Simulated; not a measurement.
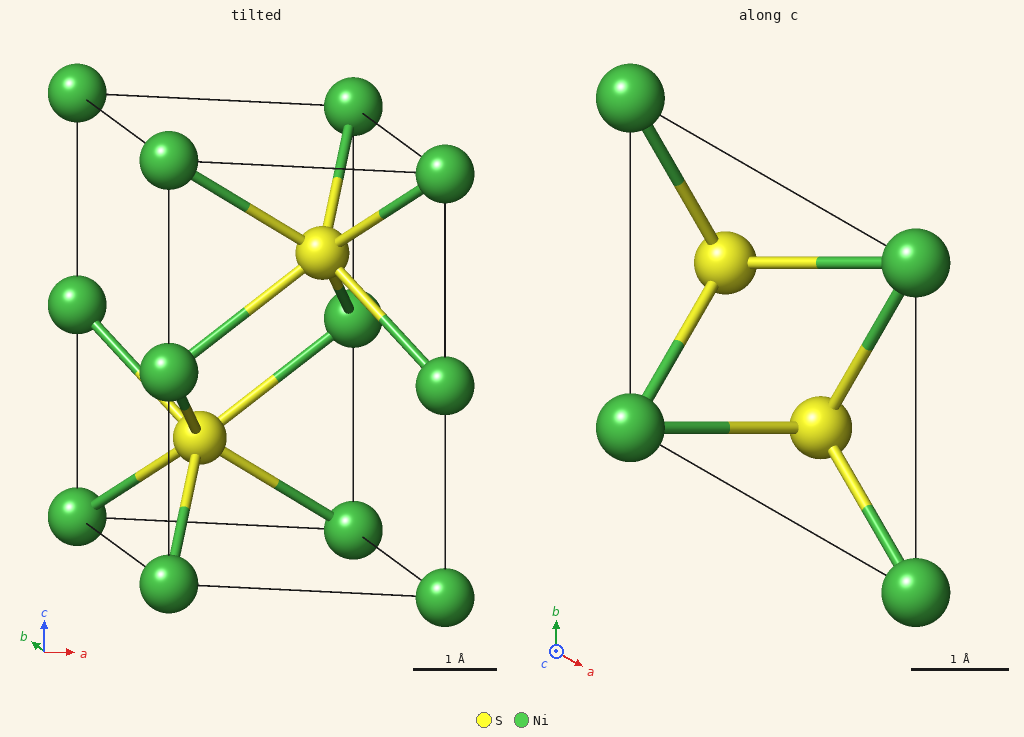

The crystal in a ball-and-stick representation, seen slightly off an axis and along the c axis. Atoms at the boundary of the conventional unit cell (the box) are drawn once for each face, edge or corner they touch.

> Which compound is drawn?

NiS. The cell holds 2 Ni, 2 S, counting shared atoms by their share.

> What are the crystal system and the lattice centring?

Primitive hexagonal.

> Give the space group.

P6_3/mmc (No. 194), with S on 2c and Ni on 2a.

> Give the prototype.

Nickel arsenide (NiAs) type.

> How many neighbours does S have, and of what kind?

Six Ni in a distorted trigonal prismatic arrangement at about 2.4 Å.

> What kind of network do the bonds form?

The bonds build a three-dimensional framework.

The cell started as a structure as deposited in the Crystallography Open Database. Earlier steps of the study may have refined or changed the cell and positions. The program was used for an electronic-structure calculation on it.

At this level of theory the cell isn't at rest (compressed, at 13 GPa), so its distances can differ from those at equilibrium, the more so the softer the solid.

Time and hardware: the run behind this (8 atoms in its input) took 10 s of wall time on 2 threads (processor not recorded). The program was a development build.
